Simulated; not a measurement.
## Geometry relaxation, with input and output: Mo (part 1 of 2)

System: Mo (slab, 4 atoms in the cell).
Method: DFT PBEsol, scalar-relativistic, plane waves, PAW, no spin polarisation.

The structure derives from an entry of the Crystallography Open Database. The input holds or restrains some coordinates. It belongs to a series of runs on one base structure; here: clean slab, lower half held. Figures and captions count atoms from 1; the log counts them from 0 in places.

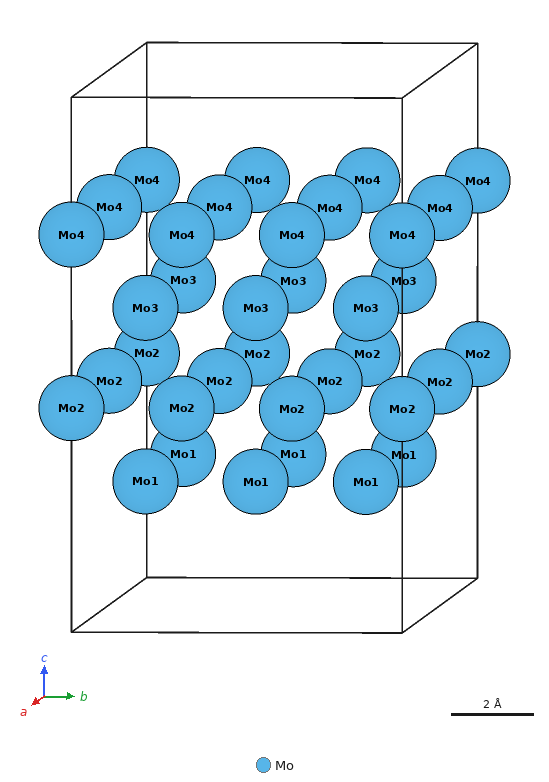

*The input geometry (spheres-only view of the 2 × 3 repeat of the cell, with the vacuum cut short, seen slightly off an axis; atoms are numbered from 1 in the order of the input). An atom can appear more than once, as a periodic image.*

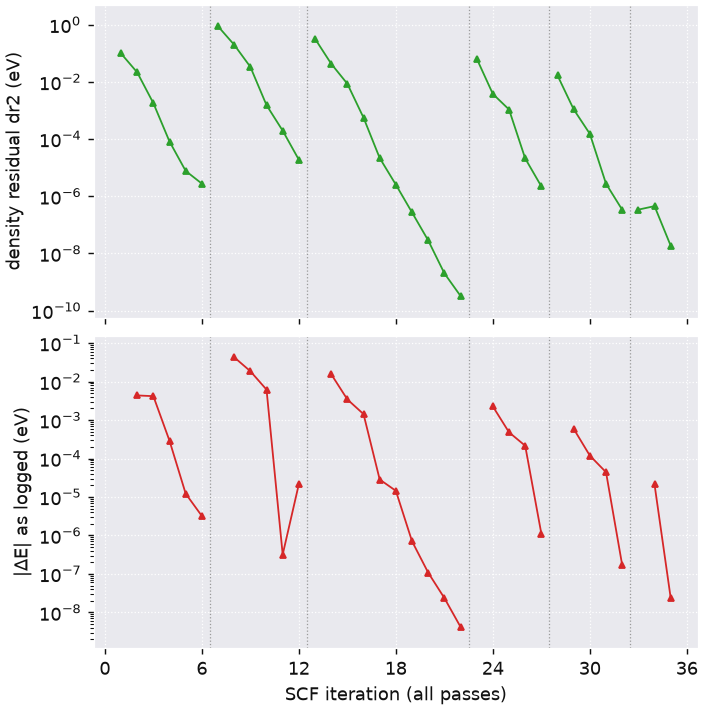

*Convergence of the self-consistent field: density residual dr2 and size of the energy change against the SCF iteration. The dotted lines part the SCF passes of the relaxation: geometry steps, rejected trials and re-solves on a re-selected basis.*

The 6 passes take 3 to 10 iterations each, 35 in all.

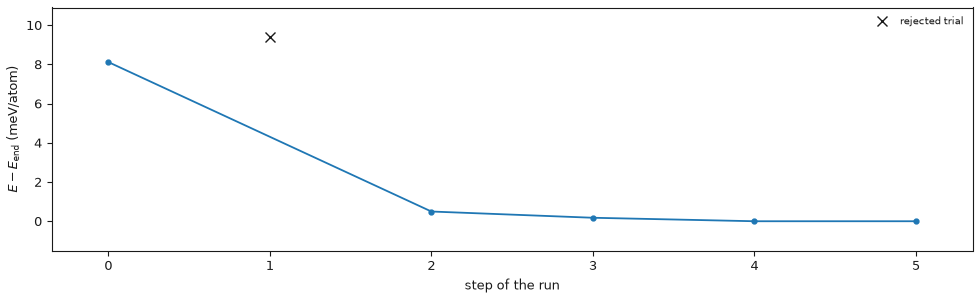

*Progress of the restrained relaxation, step by step (the first geometry is step 0 here and step 1 in the log).*

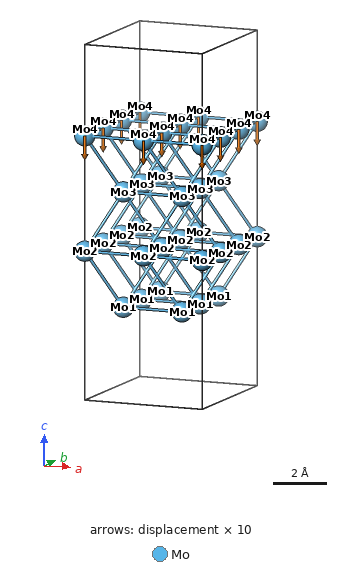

*The starting structure with the displacements as orange arrows, magnified 10 times (ball-and-stick view of the 2 × 3 repeat of the cell, with the vacuum cut short, seen slightly off an axis).*

The atom that moves furthest is Mo4 (0.096 Å). The lattice vectors keep their values. Distances before and after: Mo3–Mo4 2.710 → 2.632 Å. Among the angles that change: Mo3–Mo4–Mo3 70.5° → 73.0°. The energy falls by 8.1 meV per atom in 5 geometry steps. Largest force component left free by the constraints: 0.65 eV/Å at the start, 0.00038 eV/Å at the end. The line search rejected the trial step at point 1 (counted from 0) and went back. (Atoms are counted from 1 in the order of the input.)

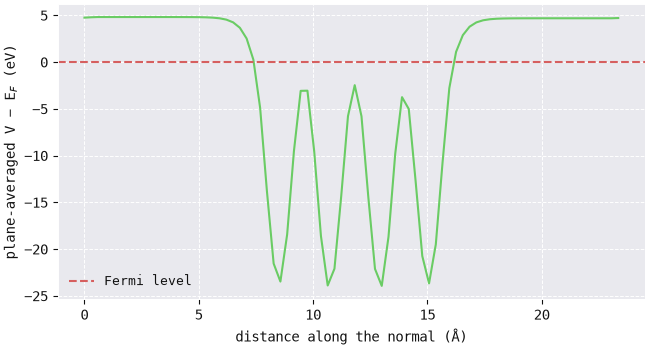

*Plane average of the electrostatic potential energy of an electron across the cell, from the Fermi level.*

The vacuum level lies 4.69 eV above the Fermi level on the upper side and 4.82 eV on the lower.

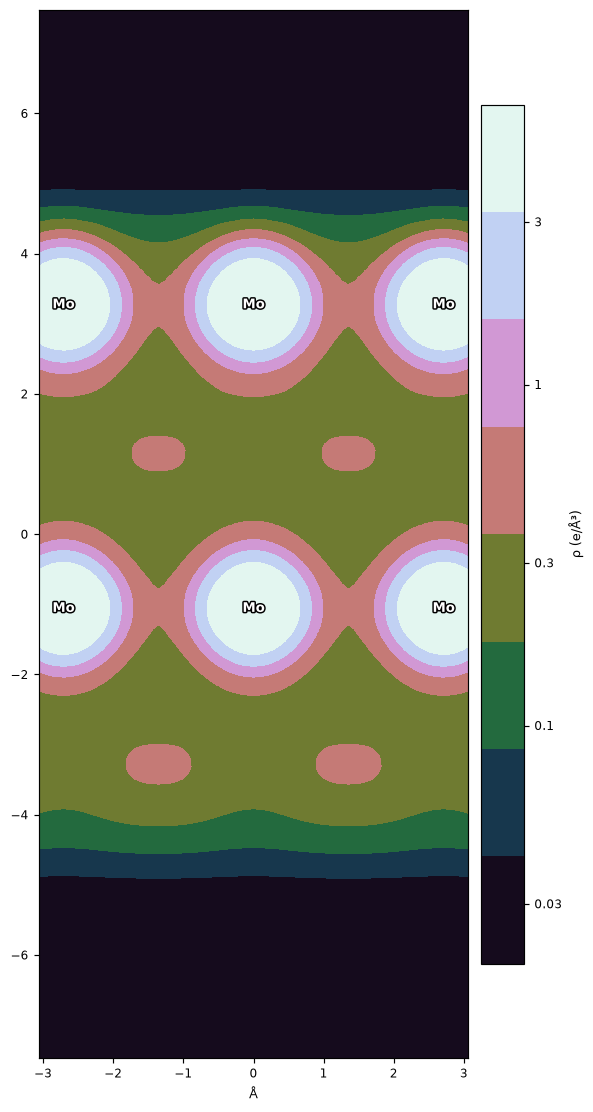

*Valence pseudo-density on the (100) plane of the calculation cell, a cut from vacuum to vacuum.*

Mo–Mo (2.71 Å): ρ is about 0.39 e/Å³ halfway. The density dies away to nearly zero in the vacuum. In a PAW calculation such maps are meaningful between the atoms, not at the nuclei.

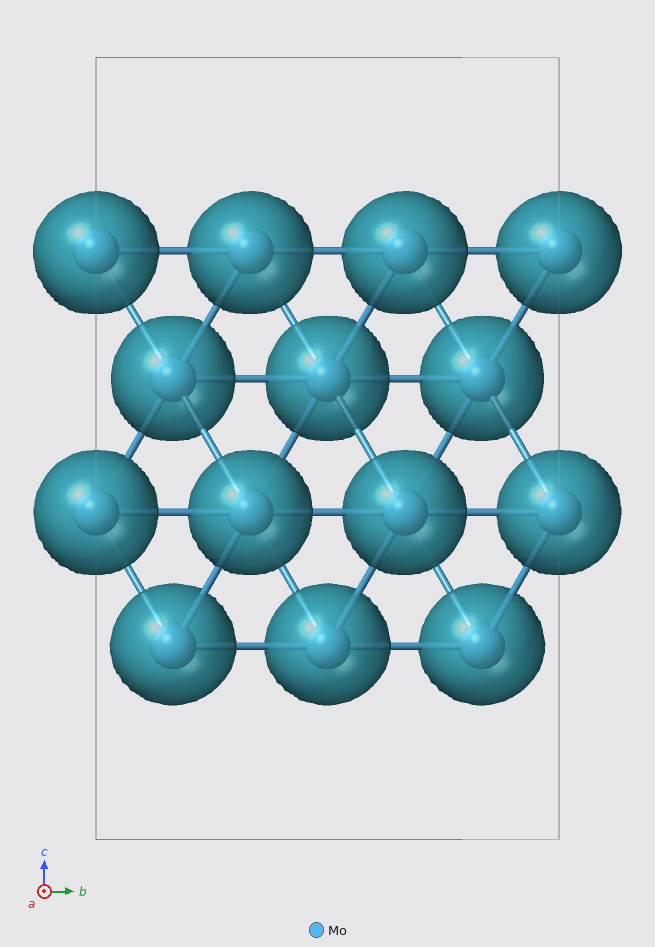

*Isosurface of the valence electron density at 0.6 e/Å³ (cyan), seen along the a axis. Sticks mark near contacts.*

At this value the density breaks into separate islands; it holds about 75 % of the electrons treated as valence (semicore included). It is pinched off along the Mo–Mo (2.63 Å) and Mo–Mo (2.71 Å) contacts. On the grid the lowest density along these lines, outside the cores, is 0.46 e/Å³ (Mo–Mo, 2.63 Å) and 0.4 e/Å³ (Mo–Mo, 2.71 Å).

The input that produced these results follows, with the program's output.

Input:
```yaml
crystal:
  lattice:
    - [2.7100592319, 0.0, 0.0]
    - [-0.9033530773, 2.5550683471, 0.0]
    - [0.0, 0.0, 23.6382622909]
  atoms:
    - { symbol: Mo, position: [0.5, 0.5, 0.3595864999] }
    - { symbol: Mo, position: [0.0, 0.0, 0.4531955] }
    - { symbol: Mo, position: [0.5, 0.5, 0.5468045] }
    - { symbol: Mo, position: [0.0, 0.0, 0.6404135001] }
basis:
  ecutwfc: 420
kpoints:
  mp_grid: { grid: [11, 11, 1] }
hamiltonian:
  xc: pbesol
scf:
  occupations: { method: gaussian, width: 0.1 }
output:
  forces: true
  eigenvalues: true
  write_density: true
  write_potential: true
  elf: true
  volumetric_format: npy
relax:
  adjacent_minimum: "off"
  f_tol: 0.03
  max_steps: 70
  constraints: [{ sites: [0, 1] }]
efield:
  axis: 3
  dipole_correction: true
  ramp_width: 0.04
```

Launched with:
```bash
dft run input.yaml --threads 1 --pin off --max-ram 2560MiB --backend cpu --events-out ev --progress --plain --runs-dir out
```

Log:
```
Engine: dft, x86_64-unknown-linux-gnu
Pseudopotentials: kind: paw
Pseudopotential: Mo, paw, valence charge 14, recommended cutoff 420 eV (normal), Mo.paw
Functional definition: PBEsol
  exchange = pbesol_x
  correlation = pbesol_c
Crystal: 4 atoms, lattice volume = 163.680 Å³
Basis set: ecut = 420 eV, 3273 PW (Γ), exchange–correlation on 40×40×320 points (8 copies of the dense FFT grid, shifted against one another)
Bands: 34, of which v1, the nominal top of the filled ones, is band 28 counted from 1 (27 counted from 0)
Symmetry: 4 space group operations
k-points: 36 of 121
Non-local potential: Mo, projectors of the file, l = 0: 3, l = 1: 2, l = 2: 2, l = 3: 1
PAW form: soft (Blöchl's): semilocal exchange-correlation on the pseudo side does not see the compensation charge
PAW frozen core: Mo, regenerated for the run's functional, and the local potential with it (the file was generated under x = pbe(κ = 0.804, μ = 0.2195149727645171), c = pbe(β = 0.06672455060314922))
PAW one-centre angular grid: Mo, 590 points (default); XC on 64 Gauss nodes
Initial density: superposition of atomic densities (neutral atoms: chi_scale 0, normalization atom), corrected by the library's trained network
Initial wavefunctions: pseudopotential atomic-orbital guess
Functional: x = pbesol(κ = 0.804, μ = 0.12345679012345678), c = pbesol(β = 0.046)
SCF iter   1: F=—  HF=-19587.119015 eV  |F-HF|=—  |Δ(HF+E_count)|=         —  Δρ=4.90e-3  dr2=9.82e-2  ethr=1.77e-3  p=0.000 e·Å  D=2.60e-14 V/Å  ΔV_dip=-0.00 eV  dr2_dipole=5.59e-9  V_vac-E_F(+/−)=4.92/4.92 eV  ⟨swp⟩=7.9  Hψ=6144  notcnv=0
efield: sawtooth ramp at fractional position 0.9800 (placed from the atoms, in the widest stretch of the axis that holds none; the zero of the levels goes with the place), width 0.0400; the density the first Hamiltonian is built on has a dipole p = 0.000 e·Å; the dipole correction subtracts the counter field D = 2.60e-14 V/Å, which shifts the + side's vacuum level by -0.00 eV against the − side's; the planar-averaged density in the ramp window peaks in size at 1.9e-5 e/Å³
preconditioner: auto → LDOS  [metal: Δε(μ)=0.012 eV  Ē_g=3.990 eV  σ=0.100 eV  W_gap=0.06  n_scr=16 (ndim 8)  ℏωp=14.2 eV  f_vac=0.548  D(μ)=3.71/eV (n_scr^D=14)  β→1.0]
SCF iter   2: F=—  HF=-19587.114644 eV  |F-HF|=—  |Δ(HF+E_count)|=   4.37e-3  Δρ=2.73e-3  dr2=2.15e-2  ethr=1.75e-4  p=-0.000 e·Å  D=-1.04e-5 V/Å  ΔV_dip=0.00 eV  dr2_dipole=1.07e-8  V_vac-E_F(+/−)=4.83/4.83 eV  ⟨swp⟩=2.8  Hψ=2615  notcnv=0  defer=26
SCF iter   3: F=—  HF=-19587.110464 eV  |F-HF|=—  |Δ(HF+E_count)|=   4.18e-3  Δρ=5.78e-4  dr2=1.80e-3  ethr=3.85e-5  p=-0.000 e·Å  D=-1.70e-6 V/Å  ΔV_dip=0.00 eV  dr2_dipole=2.42e-10  V_vac-E_F(+/−)=4.83/4.83 eV  ⟨swp⟩=2.8  Hψ=2306  notcnv=0  defer=26
SCF iter   4: F=—  HF=-19587.110175 eV  |F-HF|=—  |Δ(HF+E_count)|=   2.89e-4  Δρ=1.47e-4  dr2=8.18e-5  ethr=3.22e-6  p=-0.000 e·Å  D=-1.33e-6 V/Å  ΔV_dip=0.00 eV  dr2_dipole=4.68e-11  V_vac-E_F(+/−)=4.82/4.82 eV  ⟨swp⟩=2.6  Hψ=2026  notcnv=0  defer=25
iter 5 did not close the SCF: its close was put off for the readings that it lacked (scf_convergence_deferred on its scf_iter line)
SCF iter   5: F=-19587.110188 eV  HF=-19587.110187 eV  |F-HF|=6.16e-7  |Δ(HF+E_count)|=   1.22e-5  Δρ=4.19e-5  dr2=7.67e-6  ethr=1.46e-7  p=-0.000 e·Å  D=-5.05e-7 V/Å  ΔV_dip=0.00 eV  dr2_dipole=2.99e-11  V_vac-E_F(+/−)=4.81/4.81 eV  ⟨swp⟩=2.4  Hψ=2070  notcnv=0  defer=22
SCF iter   6: F=-19587.110189 eV  HF=-19587.110190 eV  |F-HF|=1.36e-6  |Δ(HF+E_count)|=   3.21e-6  Δρ=2.12e-5  dr2=2.76e-6  ethr=1.37e-8  p=-0.000 e·Å  D=-1.80e-7 V/Å  ΔV_dip=0.00 eV  dr2_dipole=7.44e-12  V_vac-E_F(+/−)=4.81/4.81 eV  ⟨swp⟩=14.7  Hψ=12283  notcnv=0
SCF 1 converged in 6 iterations: F = -19587.110189 eV  dr2 = 2.76e-6
  greatest PAW one-centre occupation: 0.999 electrons in one spin orbital (limit 2), on the Mo atom at site 0 (counted from 0), in its partial waves of l = 0
relax step   1: F+E_penalty+E_count = -19587.11018907 eV  Δ(F+E_penalty+E_count) = +0.000e0 eV  max|allowed force component| = 6.456e-1 eV/Å  Δτ_max = 0.0000 Å  (6 SCF iters, dr2 threshold 2.25e-5 eV, accepted)
Initial density: handed on by an earlier stage of this run
Initial wavefunctions: those handed on with the density
iter 1 solved again at ethr=1.64e-3 eV; its pass at ethr=3.10e-3 eV (dr2=9.18e-1 eV) is discarded
SCF iter   1: F=—  HF=-19587.172696 eV  |F-HF|=—  |Δ(HF+E_count)|=         —  Δρ=1.30e-2  dr2=8.76e-1  ethr=1.64e-3  p=-0.000 e·Å  D=-4.78e-7 V/Å  ΔV_dip=0.00 eV  dr2_dipole=4.89e-2  V_vac-E_F(+/−)=4.83/4.83 eV  ⟨swp⟩=1.4  Hψ=4931  notcnv=0  defer=25
efield: sawtooth ramp at fractional position 0.9800 (handed on by an earlier solve), width 0.0400; the density the first Hamiltonian is built on has a dipole p = -0.000 e·Å; the dipole correction subtracts the counter field D = -4.78e-7 V/Å, which shifts the + side's vacuum level by +0.00 eV against the − side's; the planar-averaged density in the ramp window peaks in size at 3.2e-6 e/Å³
preconditioner: auto → LDOS  [metal: Δε(μ)=0.018 eV  Ē_g=4.104 eV  σ=0.100 eV  W_gap=0.10  n_scr=16 (ndim 8)  ℏωp=14.2 eV  f_vac=0.555  D(μ)=3.65/eV (n_scr^D=14)  β→1.0]
SCF iter   2: F=—  HF=-19587.129805 eV  |F-HF|=—  |Δ(HF+E_count)|=   4.29e-2  Δρ=5.76e-3  dr2=1.98e-1  ethr=1.56e-3  p=0.008 e·Å  D=8.86e-3 V/Å  ΔV_dip=-0.21 eV  dr2_dipole=3.47e-4  V_vac-E_F(+/−)=4.64/4.85 eV  ⟨swp⟩=2.9  Hψ=2116  notcnv=0  defer=25
SCF iter   3: F=—  HF=-19587.111249 eV  |F-HF|=—  |Δ(HF+E_count)|=   1.86e-2  Δρ=2.39e-3  dr2=3.34e-2  ethr=3.53e-4  p=0.007 e·Å  D=7.67e-3 V/Å  ΔV_dip=-0.18 eV  dr2_dipole=8.23e-6  V_vac-E_F(+/−)=4.67/4.85 eV  ⟨swp⟩=3.3  Hψ=2546  notcnv=0  defer=30
SCF iter   4: F=—  HF=-19587.105063 eV  |F-HF|=—  |Δ(HF+E_count)|=   6.19e-3  Δρ=5.17e-4  dr2=1.53e-3  ethr=5.96e-5  p=0.008 e·Å  D=8.85e-3 V/Å  ΔV_dip=-0.21 eV  dr2_dipole=3.24e-5  V_vac-E_F(+/−)=4.64/4.85 eV  ⟨swp⟩=2.5  Hψ=2001  notcnv=0  defer=31
SCF iter   5: F=—  HF=-19587.105063 eV  |F-HF|=—  |Δ(HF+E_count)|=   3.20e-7  Δρ=1.88e-4  dr2=1.96e-4  ethr=2.73e-6  p=0.009 e·Å  D=9.51e-3 V/Å  ΔV_dip=-0.22 eV  dr2_dipole=1.01e-5  V_vac-E_F(+/−)=4.63/4.85 eV  ⟨swp⟩=2.2  Hψ=1741  notcnv=0  defer=32
SCF iter   6: F=-19587.105072 eV  HF=-19587.105085 eV  |F-HF|=1.26e-5  |Δ(HF+E_count)|=   2.17e-5  Δρ=5.87e-5  dr2=1.89e-5  ethr=4.65e-8  p=0.009 e·Å  D=1.01e-2 V/Å  ΔV_dip=-0.24 eV  dr2_dipole=6.06e-10  V_vac-E_F(+/−)=4.61/4.85 eV  ⟨swp⟩=18.1  Hψ=13777  notcnv=0
SCF 2 converged in 6 iterations: F = -19587.105072 eV  dr2 = 1.89e-5
  greatest PAW one-centre occupation: 0.999 electrons in one spin orbital (limit 2), on the Mo atom at site 3 (counted from 0), in its partial waves of l = 0
relax step   2: F+E_penalty+E_count = -19587.10507223 eV  Δ(F+E_penalty+E_count) = +5.117e-3 eV  max|allowed force component| = 8.273e-1 eV/Å  Δτ_max = 0.1943 Å  (6 SCF iters, dr2 threshold 2.60e-5 eV, rejected (line search))
iter 1 solved again at ethr=5.42e-4 eV; its pass at ethr=3.10e-3 eV (dr2=3.04e-1 eV) is discarded
```

Cost: a run of the PBEsol relaxation behind this (4 atoms in its input) needed 2 min on one thread of Intel Xeon Platinum 8488C (Sapphire Rapids), with a peak memory of 0.52 GiB. The host was shared with other jobs. The program was a development build.
